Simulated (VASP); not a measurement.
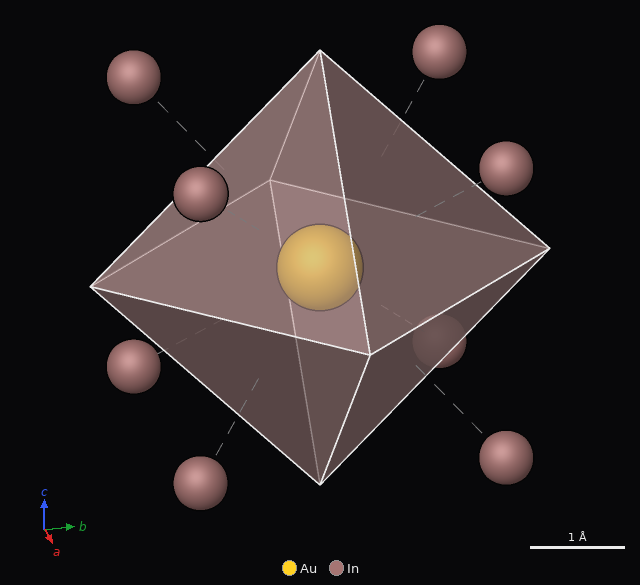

The polyhedron is the computed Voronoi (Dirichlet) cell of the central atom: each face lies in the plane that bisects the line to a neighbour. Central atom: Au (4a) in In2Au; faces take the colour of the neighbour behind them. Source: coordinates from a relaxation with VASP, VASP Kohn-Sham DFT of a periodic cell, BLYP with D4, VASP PAW PBE potentials, recommended.

In2Au, space group Fm-3m (No. 225), a = 6.710 Å, b = 6.710 Å, c = 6.710 Å, α = 90.00°, β = 90.00°, γ = 90.00°

```
site  Wyckoff       x       y       z
  Au       4a  0.0000  0.0000  0.0000
  In       8c  0.2500  0.2500  0.7500
```

Q: What is the volume of this Voronoi cell?

A: 21.2 Å³, against a mean of 25.2 Å³ per atom in this structure.

Q: Give the Voronoi index ⟨n3,n4,n5,n6,…⟩ (numbers of faces with 3, 4, 5, 6 … edges).

A: 8 faces, index ⟨8,0,0,0⟩: an octahedron.

Q: Tabulate the neighbours by distance and solid angle.

A:
```json
{"neighbour": "In", "faces": "8", "distance (Å)": "2.91", "solid angle (% of sphere)": "100.0"}
```

Cost: the BLYP+D4 cell relaxation behind this (3 atoms in its input) took 3.5 min of wall time on one MPI rank of Intel Xeon Platinum 8488C (Sapphire Rapids). Command: `mpirun -np 1 vasp_std > vasp.out`. The host was shared, so the time is rough.
